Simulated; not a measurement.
Cell and atoms:

```xyz
16
Lattice="9.3584 0.0000 0.0000 -4.6792 8.1046 0.0000 0.0000 0.0000 20.7757" Properties=species:S:1:pos:R:3 pbc="T T T"
Te    0.0000    8.1046    8.1341
Te    2.3396    4.0523    8.1341
Te    4.6792    8.1046    8.1341
Te    7.0188    4.0523    8.1341
Cd   -2.3396    6.7538    9.0893
Cd    0.0000    2.7015    9.0893
Cd    2.3396    6.7538    9.0893
Cd    4.6792    2.7015    9.0893
Te    2.3396    6.7538   12.2187
Te    4.6792    2.7015   12.2187
Te   -2.3396    6.7538   12.2187
Te    0.0000    2.7015   12.2187
Cd    0.0000    5.4031   12.6416
Cd    2.3396    1.3508   12.6416
Cd    4.6792    5.4031   12.6416
Cd    7.0188    1.3508   12.6416
```

### Characterise the structure given above.

Formula: CdTe. The cell holds 16 atoms (8 Cd, 8 Te), Z = 8. Cd takes two kinds of site: four a cell with four Te in a distorted tetrahedral arrangement at 2.87 to 3.13 Å; four a cell with three Te in a trigonal planar arrangement at 2.73 Å. Te takes two kinds of site: four a cell with three Cd in a trigonal pyramidal arrangement at 2.87 Å; four a cell with four Cd in a distorted tetrahedral arrangement at 2.73 to 3.13 Å. The contacts within bonding distance build CdTe layers parallel to (001).

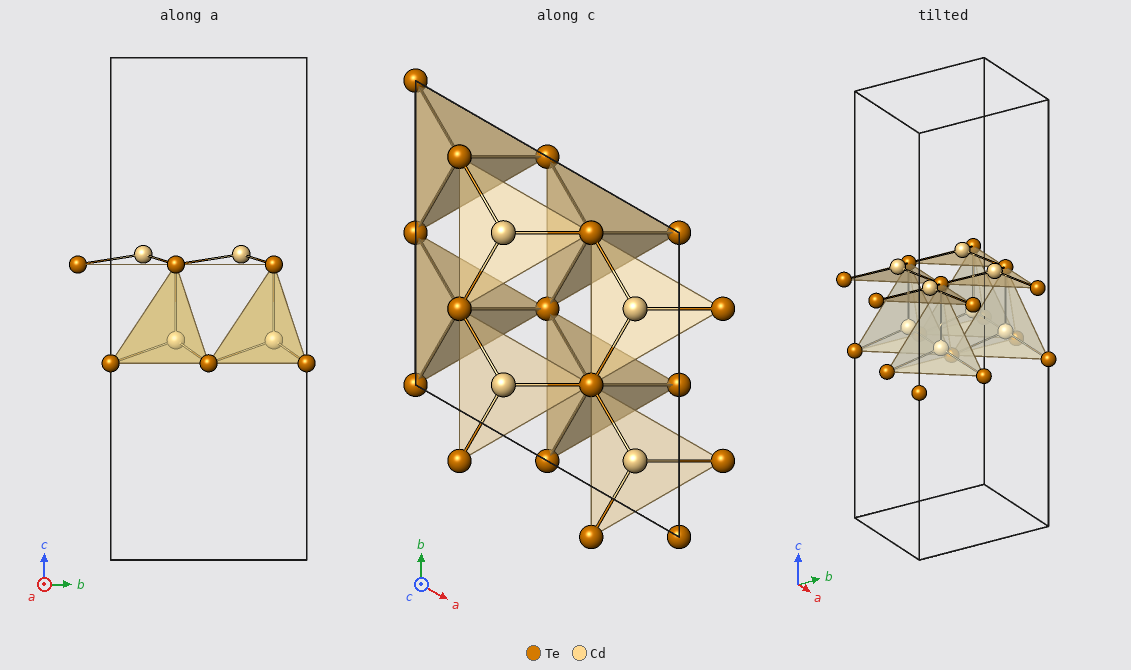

The crystal in a polyhedral representation, seen along the a axis, along the c axis and slightly off an axis. The simulation cell is drawn as a box. Some neighbours outside the box are added.

The structure comes from a structure based on an entry of the Crystallography Open Database, from which, or from its relaxed cell, a slab was cut. The atoms were relaxed in a fixed cell with the program, DFT PBE, scalar-relativistic, plane waves, PAW, but for eight held in place.

Time and hardware: the PBE relaxation behind this (16 atoms in its input) took 40 s on 4 threads of Arm Neoverse V2, with a peak memory of 2.6 GiB. The command was `dft run input.yaml --threads 4 --pin off --max-ram 10240MiB --backend cpu --events-out ev --progress --plain --runs-dir out`. The host was shared, and the program was a development build.
